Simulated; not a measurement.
# Calculations on SnO2

**1. Relaxation**

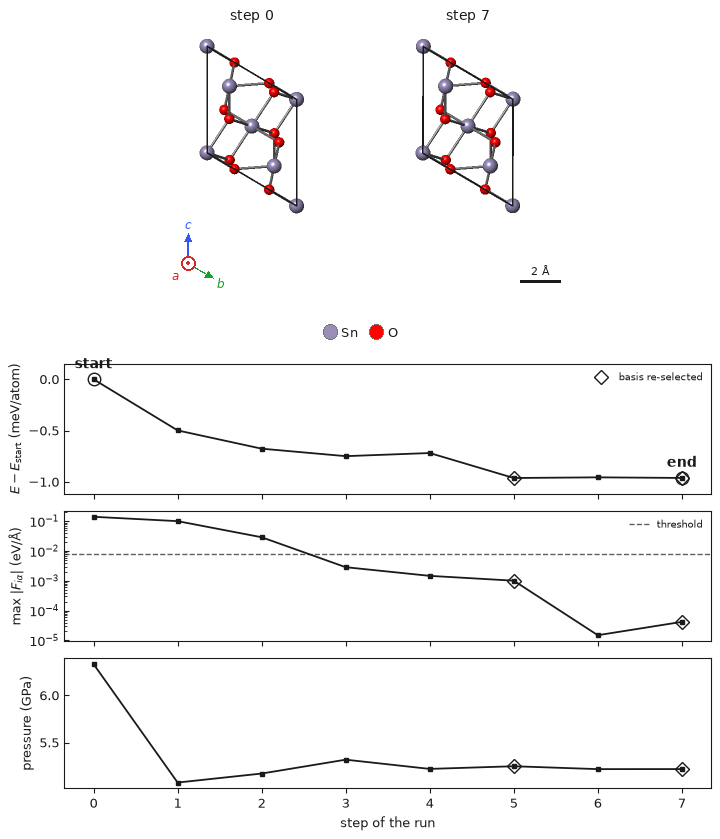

First and last geometry of a relaxation of a crystal of SnO$_{2}$ (set up in C2/m), with the history of the run. The picture is a ball-and-stick view of the cell of the calculation, seen along the a axis.

Case: biaxial strain in the a-b plane of -2.0 %; c and atoms relaxed.

All numbers below come from DFT LDA, scalar-relativistic, plane waves, PAW. Set-up: plane-wave cutoff 420 eV; k-point mesh 6 × 6 × 6; occupations gaussian; smearing width 0.02 eV; no spin polarisation; cell relaxed at fixed a, b, gamma; force threshold 0.008 eV/Å; at most 40 steps.

Q: What do the curves and the structures tell?

A: It converged. The largest moves relative to the cell, 0.011 Å, are those of O atoms. Sn stays in place. The drawn cell changes as follows: a = b unchanged at 5.585 Å, c 5.705 → 5.715 Å (+0.2 %), α 111.4° → 111.0°, β 107.9° → 108.2°; the volume changes by +0.3 %. Some distances before and after: O–Sn 2.023 → 2.035 Å. The space group stays C2/m (No. 12). After 5 accepted moves (7 points after the start) the energy has fallen by 1.0 meV per atom. The largest force component goes from 0.14 to under 0.0001 eV/Å. The pressure goes from 6.33 to 5.22 GPa. The SCF was repeated twice at an unchanged geometry on a basis and grid sized afresh for the cell, which shifted the energy by 0.2 meV per atom at most.

```json
{"step": "0", "E − E(0), meV/atom": "0.00", "largest force component, eV/Å": "0.1406", "pressure, GPa": "6.33", "volume, Å³/atom": "11.525", "note": ""}
{"step": "1", "E − E(0), meV/atom": "-0.50", "largest force component, eV/Å": "0.1004", "pressure, GPa": "5.08", "volume, Å³/atom": "11.568", "note": ""}
{"step": "2", "E − E(0), meV/atom": "-0.68", "largest force component, eV/Å": "0.0290", "pressure, GPa": "5.17", "volume, Å³/atom": "11.562", "note": ""}
{"step": "3", "E − E(0), meV/atom": "-0.75", "largest force component, eV/Å": "0.0029", "pressure, GPa": "5.32", "volume, Å³/atom": "11.553", "note": ""}
{"step": "4", "E − E(0), meV/atom": "-0.72", "largest force component, eV/Å": "0.0015", "pressure, GPa": "5.22", "volume, Å³/atom": "11.558", "note": ""}
{"step": "5", "E − E(0), meV/atom": "-0.96", "largest force component, eV/Å": "0.0010", "pressure, GPa": "5.25", "volume, Å³/atom": "11.558", "note": "same geometry, new basis"}
{"step": "6", "E − E(0), meV/atom": "-0.96", "largest force component, eV/Å": "0.0000", "pressure, GPa": "5.22", "volume, Å³/atom": "11.559", "note": ""}
{"step": "7", "E − E(0), meV/atom": "-0.96", "largest force component, eV/Å": "0.0000", "pressure, GPa": "5.22", "volume, Å³/atom": "11.559", "note": "same geometry, new basis"}
```

**2. Relaxation**

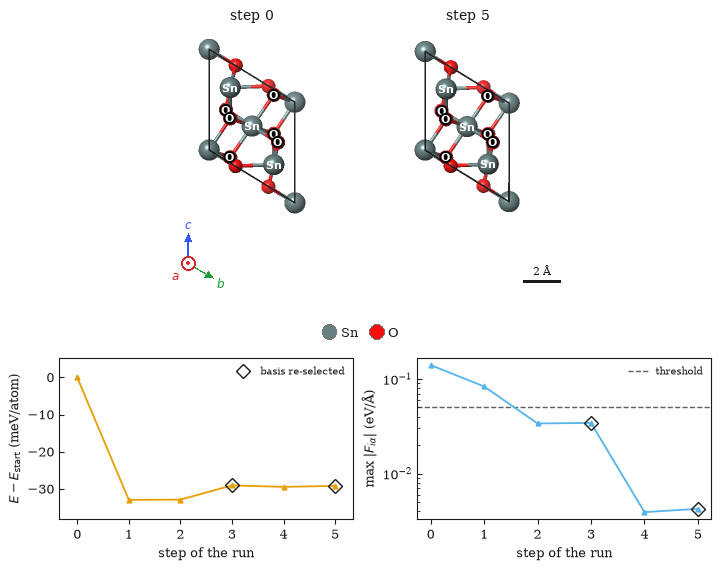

First and last geometry of a relaxation of a crystal of SnO2 (set up in Imma) (coarse preliminary run), with the history of the run. The picture is a ball-and-stick view of the cell of the calculation, seen along the a axis.

The calculation used DFT LDA, scalar-relativistic, plane waves, PAW. Set-up: plane-wave cutoff 420 eV; k-point mesh 4 × 4 × 4; occupations gaussian; smearing width 0.1 eV; no spin polarisation; cell and atoms relaxed; force threshold 0.05 eV/Å; at most 80 steps.

Did the run converge, and what did it change?

Answer. It converged. The largest moves relative to the cell, 0.027 Å, are those of O atoms. By element the largest moves are O 0.027 Å, Sn 0.023 Å. The drawn cell changes as follows: a = b = c 5.820 → 5.699 Å (−2.1 %), α 112.1° → 112.0°; the volume changes by −6.1 %. Near-neighbour distances that change, for instance: O–Sn 2.093 → 2.045 Å. The space group (tolerance 0.01 Å) goes from Imma (No. 74) to P4_2/mnm (No. 136). After 3 accepted moves (5 points after the start) the energy has fallen by 29.2 meV per atom. Largest force component: 0.14 eV/Å at the start, 0.0042 eV/Å at the end. Pressure: −11.47 GPa at the start and 0.00 GPa at the end. At 2 points the geometry stayed and the basis and grid were re-selected for the new cell (energy shift of 3.8 meV per atom at most each time). The run took 37 s on 2 threads of Arm Neoverse V1, with other jobs on the host, peak memory 0.5 GiB.

| step | E − E(0), meV/atom | largest force component, eV/Å | pressure, GPa | volume, Å³/atom | note |
| --- | --- | --- | --- | --- | --- |
| 0 | 0.00 | 0.1403 | -11.47 | 12.624 |  |
| 1 | -32.94 | 0.0835 | 0.70 | 11.854 |  |
| 2 | -32.88 | 0.0339 | -0.03 | 11.892 |  |
| 3 | -29.06 | 0.0343 | -0.53 | 11.892 | same geometry, new basis |
| 4 | -29.44 | 0.0039 | 0.02 | 11.859 |  |
| 5 | -29.18 | 0.0042 | 0.00 | 11.859 | same geometry, new basis |

**3. Series**

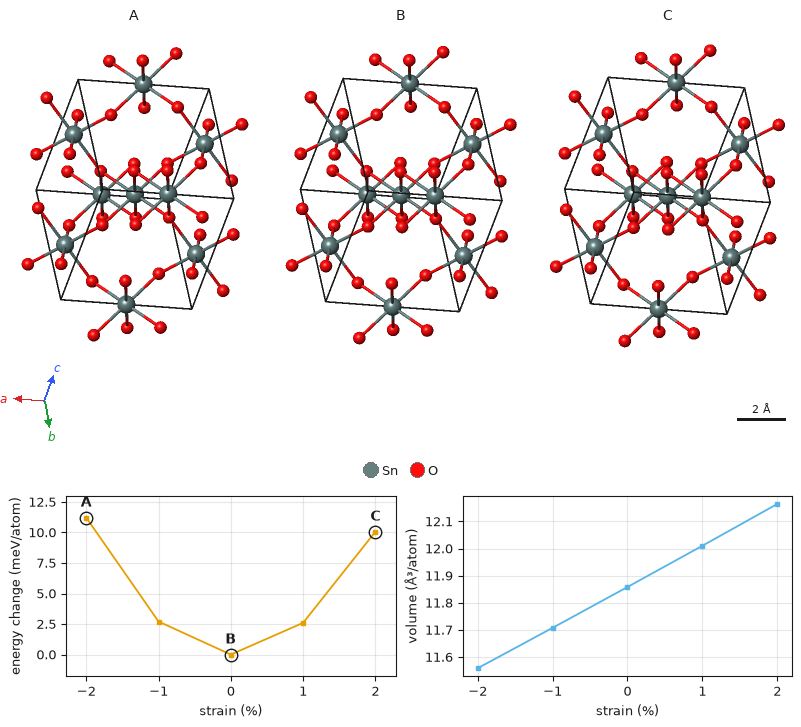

Members of a series of calculations on solid SnO₂ (set up in Imma), marked on the first curve. The picture is a ball-and-stick view of the cell of the calculation, seen from a free direction.

Method: DFT LDA, scalar-relativistic, plane waves, PAW. (plane-wave cutoff 420 eV; k-point mesh 6 × 6 × 6; occupations gaussian; smearing width 0.02 eV; no spin polarisation)

Which kind of strain is it, and how does the structure respond?

Biaxial strain in the a–b plane, c and atoms relaxed. A (strain −2.0 %): energy change 11.2 meV/atom, volume 11.56 Å³ per atom. B (strain 0.0 %): energy change 0.0 meV/atom, volume 11.86 Å³ per atom. C (strain 2.0 %): energy change 10.1 meV/atom, volume 12.16 Å³ per atom. The rest compares A with C. The volume changes by +5.2 %, with a = b 5.585 → 5.813 Å (+4.1 %), c 5.715 → 5.689 Å (−0.5 %), α 111.0° → 112.9°. Among the bonded contacts that change: O–Sn 2.005 → 2.086 Å, O–Sn 2.026 → 2.066 Å, O–Sn 2.040 → 2.067 to 2.075 Å.
